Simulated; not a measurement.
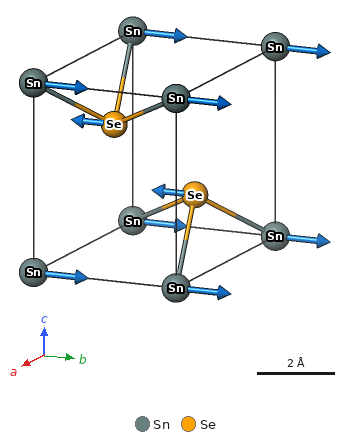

Phonons of crystalline SnSe2 relaxed at 3 GPa, space group P-3m1 (No. 164), at the zone centre. The optical levels lie at 139 (×2), 148 (×2), 172, 237 cm⁻¹. One mode is drawn. The blue arrows give the relative displacements of the atoms. A ball-and-stick model of the cell of the calculation, seen from a free direction.

Computed with an electronic-structure code, DFT PBE+D3(BJ), scalar-relativistic, plane waves, PAW. (plane-wave cutoff 420 eV; k-point mesh 12 × 12 × 8; occupations fermi dirac; smearing width 0.15 eV; target pressure 3 GPa; no spin polarisation)

The frequencies depend somewhat on the k-mesh and the smearing.

### Which of these frequencies is the drawn mode's?

The level at 148 cm⁻¹. This is the E_u mode (doubly degenerate; one member of the set is drawn), optical level 2 of 4, counted from below, infrared-active by symmetry. The Sn sublattice moves against the Se sublattice, along b; the kinetic energy is shared as Sn 57 %, Se 43 %. In this calculation the crystal has no gap, so free carriers would screen its infrared response.

Run time: the PBE+D3(BJ) phonon run behind this took 4.6 min of wall time on one thread of Intel Xeon Platinum 8375C (Ice Lake), with a peak memory of 2 GiB. Command: `dft run input.yaml --threads 1 --pin off --max-ram 3072MiB --backend cpu --events-out ev --progress --plain --runs-dir out`. The host was shared, so the time is rough. The program was a development build.
